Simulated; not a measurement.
A periodic structure is given below.

```
Si O
1.0
     5.02301    0.00000    0.00000
     0.00000    5.02301    0.00000
     0.00000    0.00000    7.42762
Si O
4 8
Direct
  0.00000 0.00000 0.00000
  0.00000 0.50000 0.25000
  0.50000 0.50000 0.50000
  0.50000 0.00000 0.75000
  0.08086 0.25000 0.12500
  0.25000 0.58086 0.37500
  0.75000 0.41914 0.37500
  0.91914 0.75000 0.12500
  0.58086 0.75000 0.62500
  0.75000 0.08086 0.87500
  0.25000 0.91914 0.87500
  0.41914 0.25000 0.62500
```

Question: Summarise the structure in words.

Answer: The solid is SiO$_{2}$. Symmetry: I-42d (No. 122), body-centred tetragonal lattice. Atoms per cell: 12 (4 Si, 8 O). The polyhedra are SiO4 tetrahedra; they share corners. Each Si atom is coordinated by four O in a tetrahedral arrangement at 1.61 Å. The O atoms are each bonded to two Si in a bent arrangement at 1.61 Å. The bonds build a three-dimensional framework.

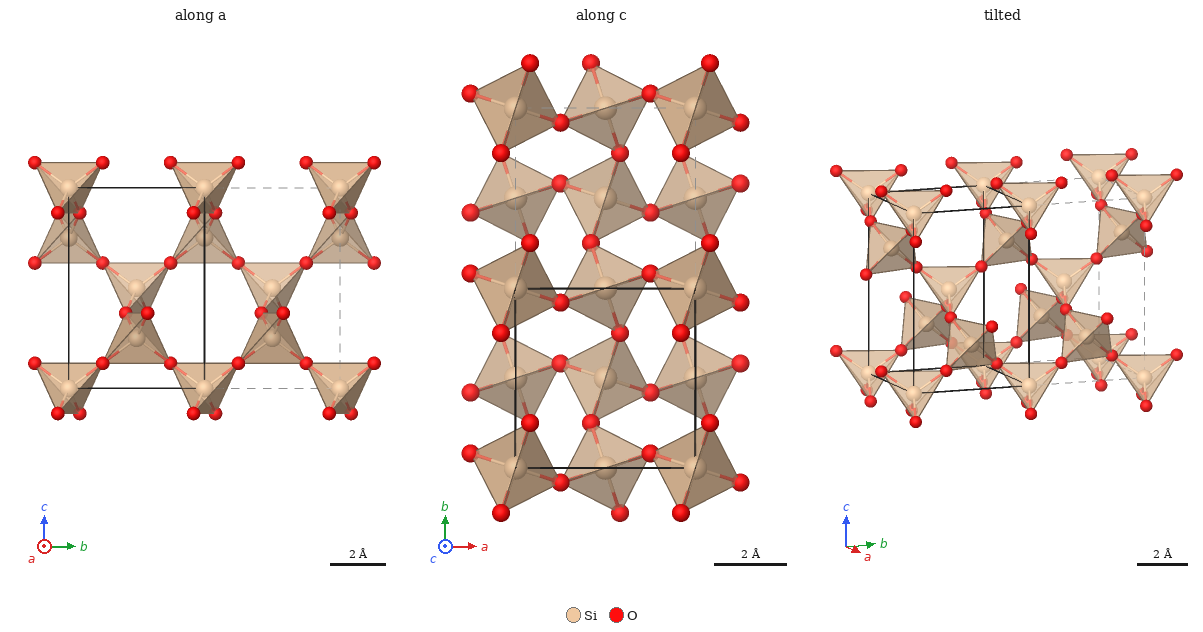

A polyhedral rendering, viewed along the a axis, along the c axis and slightly off an axis. Shown are 1×2×1 repeats of the conventional unit cell, one of them outlined in solid lines. Some neighbours outside the box are added.

Provenance: a structure listed in the Materials Project. Later steps of the study changed the cell or its atoms. The program was used for an electronic-structure calculation on it.

The run behind this (12 atoms in its input, 3 SCF iterations) took 2.8 min of wall time on one thread of Arm Neoverse V2, with a peak memory of 0.8 GiB. Launch command: `dft run input.yaml --threads 1 --pin off --max-ram 2560MiB --backend cpu --events-out ev --progress --plain --runs-dir out`. The host was shared, and the program was a development build.
